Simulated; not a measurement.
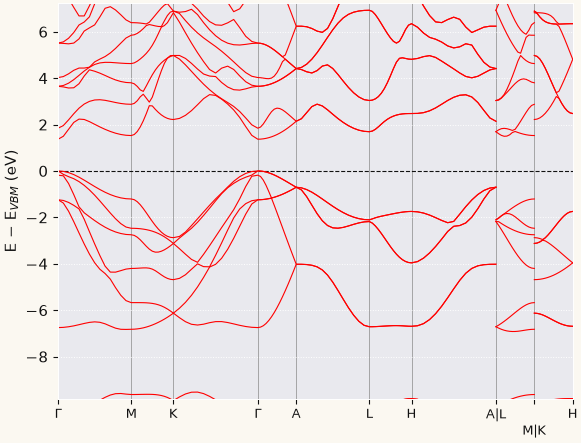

Band structure. Energies are counted from the top of the valence band.

**Which system does the plot belong to?**
A. Al2O3, space group Pnnm (No. 58), 10 atoms in the cell (a = 4.61 Å, b = 9.56 Å, c = 3.12 Å, α = 90.00°, β = 90.00°, γ = 90.00°); PBEsol
B. zincblende SiC, space group F-43m, 2 atoms in the primitive cell (cubic a = 4.358 Å); B3LYP
C. wurtzite GaP, space group P6_3mc, 4 atoms in the cell (a = 3.842 Å, c = 6.333 Å (hexagonal axes)); PBE

C. The material is gapped. The gap along this path is 1.37 eV and direct: both edges lie at Γ. Two bands meet at the valence-band top at Γ: it is doubly degenerate (spin aside). The next level lies only 0.18 eV lower. The top valence band spans 3.0 eV and the lowest conduction band 1.9 eV. A hexagonal (primitive) lattice: the path Γ–M–K–Γ–A–L–H–A|L–M|K–H runs through the special points of its Brillouin zone.

Level of theory: PBE, built-in PAW, no spin polarisation, no spin-orbit coupling, 8×8×4 k mesh, 420 eV cutoff, Fermi-Dirac smearing of 0.05 eV.

LDA, GGA and most meta-GGA functionals understate gaps. The usual form of GaP is zincblende.

Wall-clock times: PBE band structure (4 atoms), 24 s on 2 threads of AMD EPYC (Zen 3); PBEsol band structure (10 atoms), 37 s on 4 threads of AMD EPYC 7571; B3LYP band structure (2 atoms), 46 s on 2 threads of Intel Xeon at 2.7 GHz. Each time covers all that its run computed. The hosts were shared, so the times are rough. The program was a development build.
